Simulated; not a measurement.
```yaml
crystal:
  lattice:
    - [3.21129, 0.00000, 0.00000]
    - [0.00000, 3.21129, 0.00000]
    - [0.00000, 0.00000, 7.80462]
  atoms:
    - { symbol: Si, position: [0.00000, 0.00000, 0.33482] }
    - { symbol: Si, position: [0.50000, 0.50000, 0.83482] }
    - { symbol: Si, position: [0.00000, 0.00000, 0.66518] }
    - { symbol: Si, position: [0.50000, 0.50000, 0.16518] }
    - { symbol: W, position: [0.00000, 0.00000, 0.00000] }
    - { symbol: W, position: [0.50000, 0.50000, 0.50000] }
```

Space group I4/mmm.

Method: DFT r2SCAN, scalar-relativistic, plane waves, PAW.

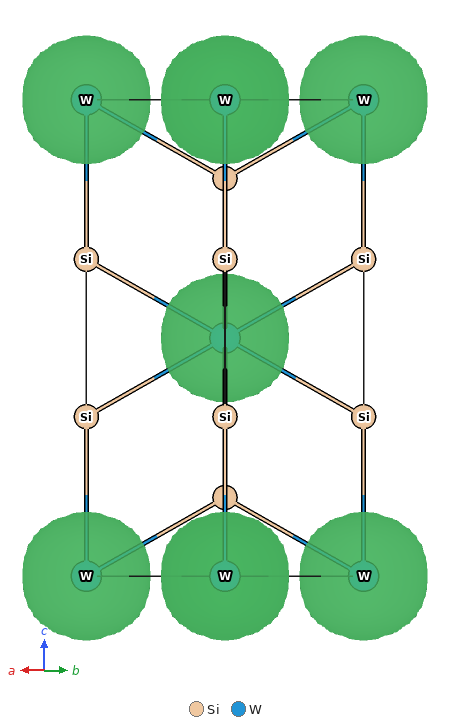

Si2W. Isosurface of the valence charge density (pseudo) at 0.6 e/Å³ (green), seen along [110]. Sticks mark near contacts.

Core electrons are frozen (PAW), and the valence fields are smoothed inside the atomic spheres.

Question: How is the density connected at this value?

Answer: At this value the density breaks into separate islands; it holds about 45 % of the electrons treated as valence (semicore included). It bridges none of the near contacts. It is pinched off along the sampled Si–W (2.61 Å) contacts. On the grid the lowest density along these lines, outside the cores, is 0.42 e/Å³ (Si–W, 2.61 Å).

Question: Does the calculation give a band gap?

Answer: It has no gap at the Fermi level at this level of theory.

Time and hardware: a run of the r2SCAN cell relaxation behind this (3 atoms in its input) took 5.1 min of wall time on one thread of Arm Neoverse V1, with a peak memory of 0.83 GiB. Command: `dft run input.yaml --threads 1 --pin off --max-ram 2560MiB --backend cpu --events-out ev --progress --plain --runs-dir out`. The host was shared, so the time is rough. The program was a development build.
